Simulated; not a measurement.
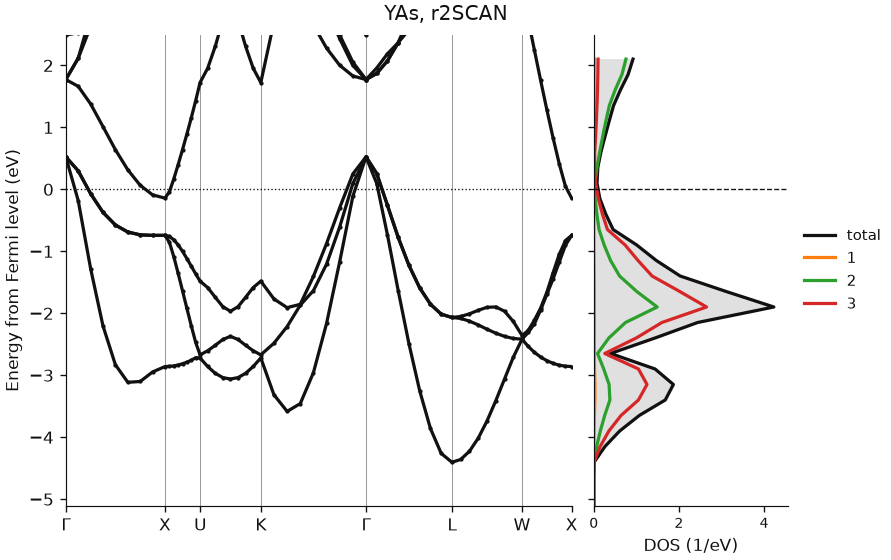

Band structure and density of states. Energies are counted from the Fermi level. The path runs straight from each named point to the next. The partial curves are projected on Löwdin-orthogonalised atomic shells.

Calculation on YAs, space group Fm-3m (No. 225), 2 atoms in the cell, a database entry, rescaled; a = 4.08 Å, b = 4.08 Å, c = 4.08 Å, α = 60.00°, β = 60.00°, γ = 60.00°.

DFT with r2SCAN, PAW plane waves, no spin polarisation, 8×8×8 k mesh, 500 eV cutoff.

Q: The numbered curves are projections. Which is which? The candidates: As 4p, As 4s, Y 4d.

A: 1 is As 4s; 2 is Y 4d; 3 is As 4p.

Q: Metal, semiconductor or insulator?

A: A metal: 4 bands cross the Fermi level along this path.

The run behind this (2 atoms in its input) took 15 s of wall time on one thread (processor not recorded). The program was a development build.
